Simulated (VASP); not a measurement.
**FePt₃: 7 runs along one coordinate**

System: FePt₃ (Pm-3m, 4 atoms in the cell).
Method: Kohn-Sham DFT of a periodic cell, PBE, VASP PAW PBE potentials, recommended, spin-polarised (VASP 6.6.1).

The 7 runs differ only in the geometry, by an even scaling of the cell at fixed fractional positions. The structure derives from an entry of the Crystallography Open Database.

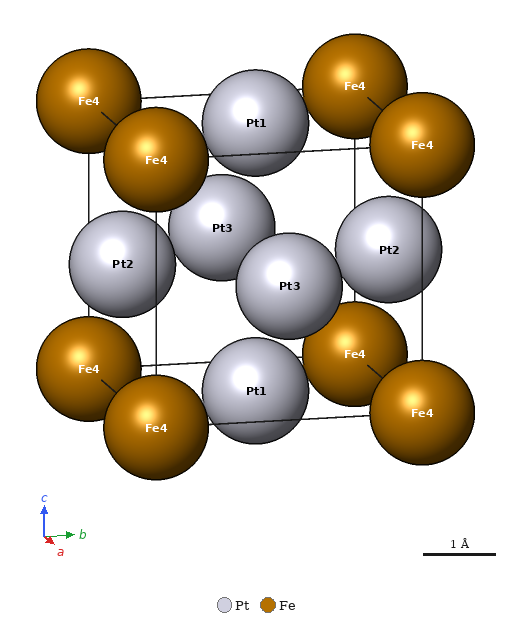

Figure 1. The structure of run 4 (spheres-only view of the cell of the calculation, seen slightly off an axis; atoms are numbered from 1 in the order of the input).

### INCAR of run 4
```
SYSTEM = FePt3
PREC     = Accurate       ! precision mode
ENCUT    = 520            ! plane-wave cutoff, eV
EDIFF    = 1E-7           ! SCF threshold, eV
ISMEAR   = -1             ! smearing method
SIGMA    = 0.05           ! smearing width, eV
LREAL    = .False.        ! projectors in reciprocal space
LASPH    = .True.         ! aspherical terms in the spheres
NELM     = 100            ! most SCF steps
ALGO     = Normal         ! electronic algorithm
ISIF     = 2              ! what is computed and relaxed
LWAVE    = .False.        ! write WAVECAR
LCHARG   = .False.        ! write CHGCAR
ISPIN    = 2              ! spin polarisation
MAGMOM   = 0 0 0 3        ! initial moments
LORBIT   = 11             ! projections on sites
LMAXMIX  = 4              ! l up to which the mixer works
GGA      = PE             ! functional
NBANDS   = 31             ! bands
```

### KPOINTS of run 4
```
regular mesh
0
Gamma
  7 7 7
  0 0 0
```

### POSCAR of run 4
```
FePt3
1.0
    3.8640000000      0.0000000000      0.0000000000
    0.0000000000      3.8640000000      0.0000000000
    0.0000000000      0.0000000000      3.8640000000
Pt Fe
3 1
Direct
    0.5000000000      0.5000000000      0.0000000000
    0.5000000000      0.0000000000      0.5000000000
    0.0000000000      0.5000000000      0.5000000000
    0.0000000000      0.0000000000      0.0000000000
```

Command:
```bash
cat potpaw_PBE.64/Pt/POTCAR potpaw_PBE.64/Fe/POTCAR > POTCAR
mpirun -np 1 vasp_std > vasp.out
```

Run 3 has the same physical settings and fractional positions; its lattice vectors (Å) are:
```
   3.838066    0.000000    0.000000
   0.000000    3.838066    0.000000
   0.000000    0.000000    3.838066
```

### Results, with one run withheld

```csv
run,volume per atom (Å³),"free energy per atom, from the lowest run given (meV)",pressure (GPa)
1,13.557,109.97,27.62
2,13.846,66.48,20.61
3,14.134,?,?
4,14.423,14.06,8.73
5,14.711,2.76,3.71
6,15.000,0.00,−0.76
7,15.288,4.84,−4.75
```

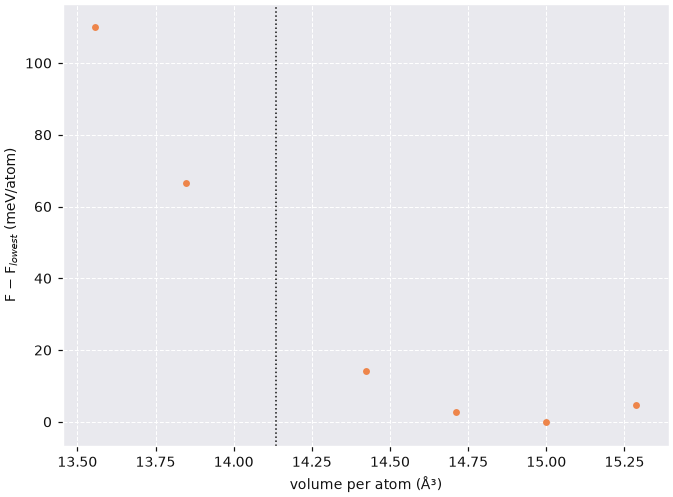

Figure 2. Free energy per atom of the runs given; the dotted line marks run 3.

Estimate the energy of run 3 from the others.

A cubic polynomial in V^(−2/3) (the Birch–Murnaghan form), fitted to the 6 runs given, misses them by at most 0.02 meV per atom. With x = V^(−2/3) − 0.16857 Å⁻², it reads F = 12.695 + 6718.1 x + 8.8746e+05 x² + 1.7581e+06 x³ (meV per atom). At run 3 it gives 34.99 meV per atom, and the run itself gives 34.94. The slope of the fit gives a pressure −dF/dV of 14.45 GPa there, and the run prints 14.33 GPa. The two needn't agree exactly: the fit is approximate, and the printed stress carries an error of its own. The fit has its minimum at 14.955 Å³ per atom, where V d²F/dV² gives 224 GPa: the bulk modulus at this level, since symmetry fixes the shape and the positions.

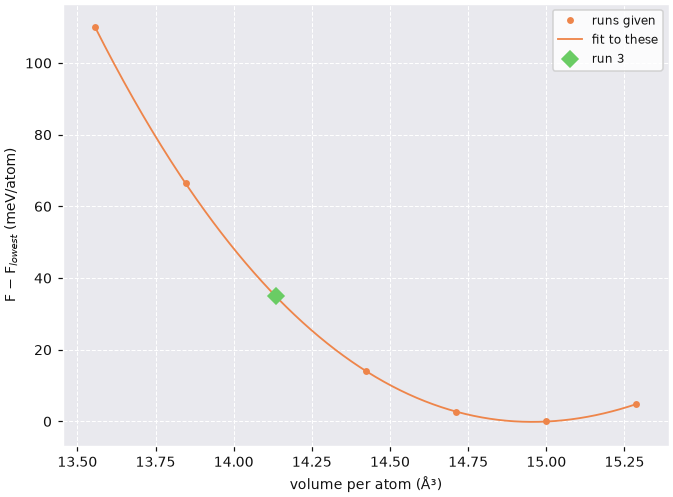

Figure 3. The fit and the withheld run.

### OSZICAR and lines of OUTCAR (run 3)
```
N       E                     dE             d eps       ncg     rms          rms(c)
DAV:   1     0.268105407525E+03    0.26811E+03   -0.17838E+04  2520   0.129E+03
DAV:   2    -0.159416420802E+02   -0.28405E+03   -0.26252E+03  2592   0.304E+02
DAV:   3    -0.294557258073E+02   -0.13514E+02   -0.12980E+02  2823   0.735E+01
DAV:   4    -0.296737655745E+02   -0.21804E+00   -0.21771E+00  2902   0.860E+00
DAV:   5    -0.296802530837E+02   -0.64875E-02   -0.64872E-02  3019   0.161E+00    0.293E+01
DAV:   6    -0.415460113380E+02   -0.11866E+02   -0.74255E+01  2953   0.101E+02    0.529E+01
DAV:   7    -0.271423654053E+02    0.14404E+02   -0.15353E+01  3147   0.992E+01    0.117E+01
DAV:   8    -0.274373341090E+02   -0.29497E+00   -0.19801E+00  3274   0.950E+00    0.815E+00
DAV:   9    -0.272115118455E+02    0.22582E+00   -0.20249E-01  3352   0.745E+00    0.371E+00
DAV:  10    -0.272147224577E+02   -0.32106E-02   -0.38636E-01  3878   0.661E+00    0.406E+00
DAV:  11    -0.271829371820E+02    0.31785E-01   -0.45450E-02  3727   0.317E+00    0.143E+00
DAV:  12    -0.271782629829E+02    0.46742E-02   -0.75663E-03  3747   0.127E+00    0.542E-01
DAV:  13    -0.271778063853E+02    0.45660E-03   -0.18940E-03  3852   0.497E-01    0.188E-01
DAV:  14    -0.271777820100E+02    0.24375E-04   -0.11795E-04  3220   0.111E-01    0.564E-02
DAV:  15    -0.271778158204E+02   -0.33810E-04   -0.35619E-05  3418   0.437E-02    0.772E-02
DAV:  16    -0.271778070963E+02    0.87241E-05   -0.16518E-05  3239   0.589E-02    0.281E-02
DAV:  17    -0.271778070869E+02    0.93587E-08   -0.55106E-06  3774   0.267E-02    0.101E-02
DAV:  18    -0.271778073360E+02   -0.24912E-06   -0.11103E-06  2617   0.901E-03    0.489E-03
DAV:  19    -0.271778072613E+02    0.74742E-07   -0.35500E-07  1820   0.707E-03
   1 F= -.27177807E+02 E0= -.27152816E+02  d E =-.499823E-01  mag=     4.1577
[... from OUTCAR:]
  free energy    TOTEN  =       -27.17780726 eV
  energy without entropy =      -27.12782498  energy(sigma->0) =      -27.15281612
 E-fermi :  10.6524     XC(G=0): -13.4034     alpha+bet :-16.0367
  free  energy   TOTEN  =       -27.1778072613 eV
  energy  without entropy=      -27.1278249796  energy(sigma->0) =      -27.15281612
```

Notes: Spin–orbit coupling is left out, which matters for Pt.

Wall times with 4 atoms in the input: PBE single point, 3 min; PBE equation of state (6 runs), 3.7 to 4.7 min each. They ran on one MPI rank of AMD EPYC 7R43 (Zen 3). This isn't a like-for-like benchmark. The hosts were shared with other jobs.
